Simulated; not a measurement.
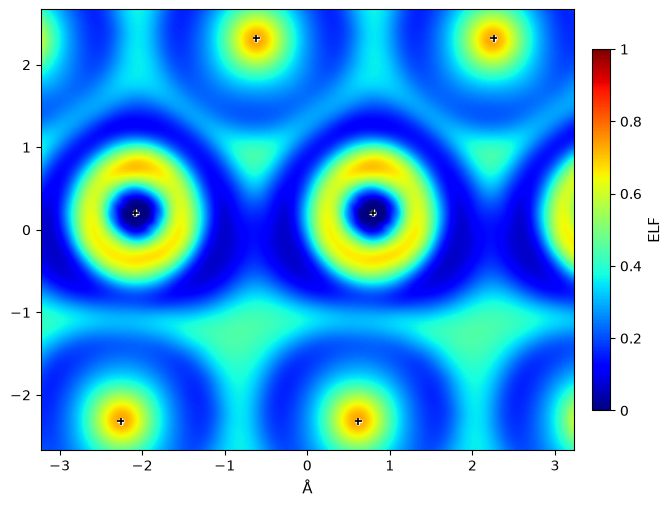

The electron localisation function on a plane through atoms (crosses mark nuclei in the plane).

All numbers below come from an electronic-structure code, Kohn-Sham DFT of a periodic cell, PBEsol, built-in PAW.

Candidates:
A. TiO, a = 2.85 Å, b = 2.85 Å, c = 5.57 Å, α = 90.00°, β = 90.00°, γ = 120.00°. Space group P6₃/mmc; a cell that goes back to a database of computed crystals (as listed there, or changed since), not necessarily the ambient phase; computed pressure about −10 GPa in this cell.
B. EuCd2Sb2, a = 4.74 Å, b = 4.74 Å, c = 7.70 Å, α = 90.00°, β = 90.00°, γ = 120.00°. Space group P-3m1; a cell that goes back to a database of computed crystals (as listed there, or changed since), not necessarily the ambient phase; computed pressure about −2 GPa in this cell; no Hubbard U on the f states and no spin–orbit coupling; spin-polarised.
C. TiNi, a = 2.88 Å, b = 3.98 Å, c = 4.80 Å, α = 90.01°, β = 104.90°, γ = 90.00°. Space group P2₁/m; a cell that goes back to a database of computed crystals (as listed there, or changed since), not necessarily the ambient phase; the program warned that a starting moment wasn't kept; spin-polarised, but the moments vanished.

### Which candidate gave the map?

Candidate C: TiNi on the (010) plane of the conventional cell, which holds Ni and Ti. Ti–Ni (2.53 Å): the ELF is about 0.30 at the midpoint (no shared electron pair shows on this line). Ti–Ni (2.57 Å): the ELF is about 0.25 at the midpoint (no localised pair shows between them).

Timing: 3 timed runs behind this (inputs of 4 to 5 atoms) needed 3 s to 9.7 min of wall time each, on 1 to 2 threads of various Arm Neoverse and Intel Xeon processors. Of these: PBEsol single point (5 atoms), 37 s on one thread; PBEsol cell relaxation (4 atoms), 9.7 min on 2 threads. The times give a sense of scale, and aren't a controlled comparison. The hosts were shared, and the program was a development build.
